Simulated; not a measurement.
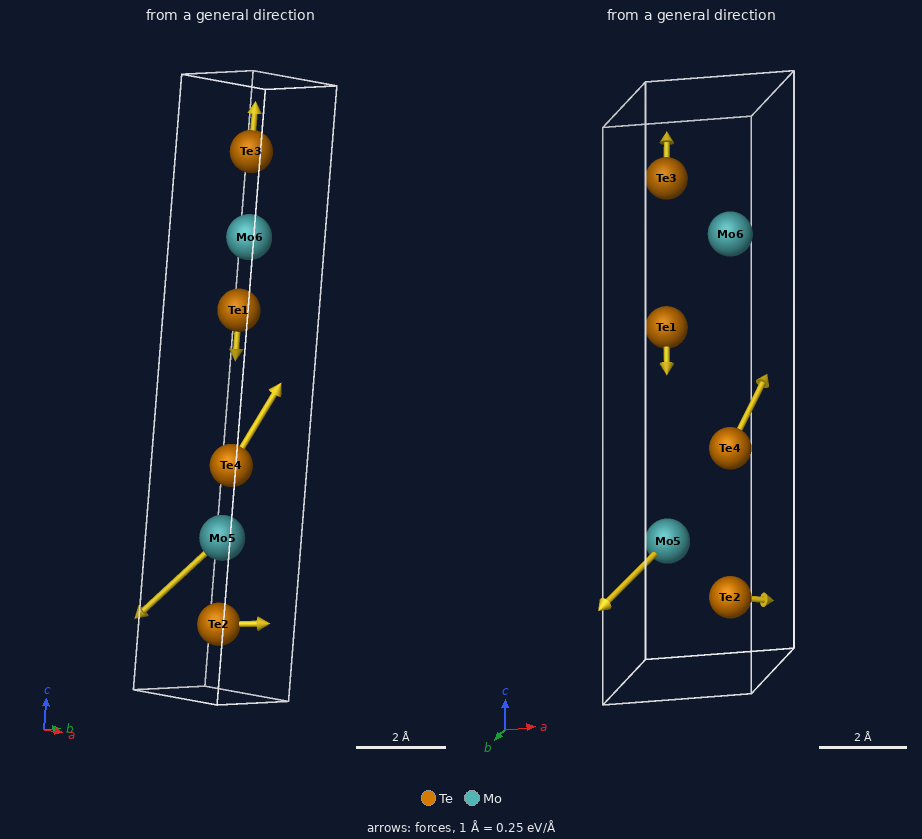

We look at a spheres-only model of the crystal from two general directions. The wireframe shows the simulation cell. The arrows are the computed forces on the atoms.

System: Te$_{2}$Mo. Theory: DFT PBE, scalar-relativistic, plane waves, PAW. Numerical settings: a 420 eV plane-wave basis, a 12×12×2 sampling of the Brillouin zone, Gaussian smearing of 0.05 eV, no spin polarisation.

**Judging by the arrows, is the geometry relaxed?**

No. The atoms still feel forces of up to about 0.57 eV/Å, far above a usual threshold of 0.01 to 0.03 eV/Å.

**Which atom carries the strongest force?**

Mo5, about 0.57 eV/Å.

Source of the structure: a structure as deposited in the Crystallography Open Database. The cell was then strained or its atoms displaced on purpose. It was run through an electronic-structure code as a DFT input.

Run time: the PBE single point behind this (6 atoms in its input) needed 1.9 min of wall time on 2 threads of Arm Neoverse N1, with a peak memory of 1 GiB. The host was shared, so the time is rough. The program was a development build.
